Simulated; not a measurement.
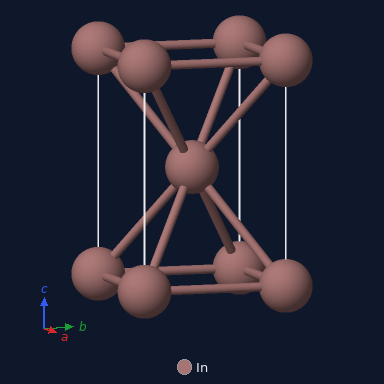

System: In, space group I4/mmm (No. 139). The picture shows the conventional cell.

Starting cell:
```cif
data_structure
_symmetry_space_group_name_H-M 'P 1'
_symmetry_Int_Tables_number 1
_cell_length_a 3.3951
_cell_length_b 3.3951
_cell_length_c 3.3951
_cell_angle_alpha 122.626
_cell_angle_beta 122.626
_cell_angle_gamma 85.509
_cell_volume 26.48
loop_
_atom_site_label
_atom_site_type_symbol
_atom_site_fract_x
_atom_site_fract_y
_atom_site_fract_z
_atom_site_occupancy
In1 In 0.00000 0.00000 0.00000 1
```

Method: periodic Kohn-Sham DFT of a crystal at fixed atoms, scaled to the stated factor times the given cell; pressure positive in compression. Level: r2SCAN.

```json
{"setting": "method", "value": "all-electron LAPW"}
{"setting": "relativity", "value": "scalar"}
{"setting": "k mesh", "value": "14×14×14"}
{"setting": "occupations", "value": "Fermi–Dirac"}
{"setting": "smearing width", "value": "0.03 eV"}
{"setting": "basis error target", "value": "1 (meV/atom)"}
{"setting": "nucleus", "value": "Gaussian"}
```

V(given) is 26.48 Å³/atom.

Predict the pressure against V/V(given). The V/V(given) takes the values 0.941, 0.970, 1.000, 1.030, 1.060.

The pressure falls from 2.576 GPa at V/V(given) 0.941 to −2.427 GPa at 1.060, and changes sign near 0.992. The volume at zero pressure from a fit of the pressures is 26.2 Å³/atom. The bulk modulus from that fit is 43.4 GPa.

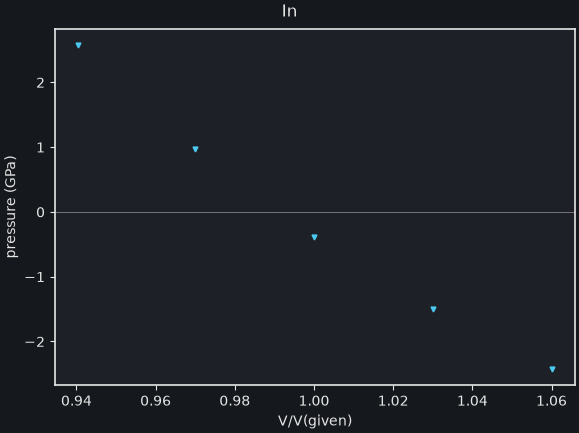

Keep in mind: the atomic fractions, and in a volume scan the shape, are frozen while scaling, which makes layered, chain and framework solids too stiff.

Time and hardware: 5 timed runs behind this needed 20 to 23 s of wall time each (median 20 s), on one thread of Arm Neoverse V1. Launch command: `dft run input.yaml --threads 1 --pin off --max-ram 2048MiB --backend cpu --events-out ev --progress --plain --runs-dir out`. The hosts were shared with other jobs. The program was a development build.
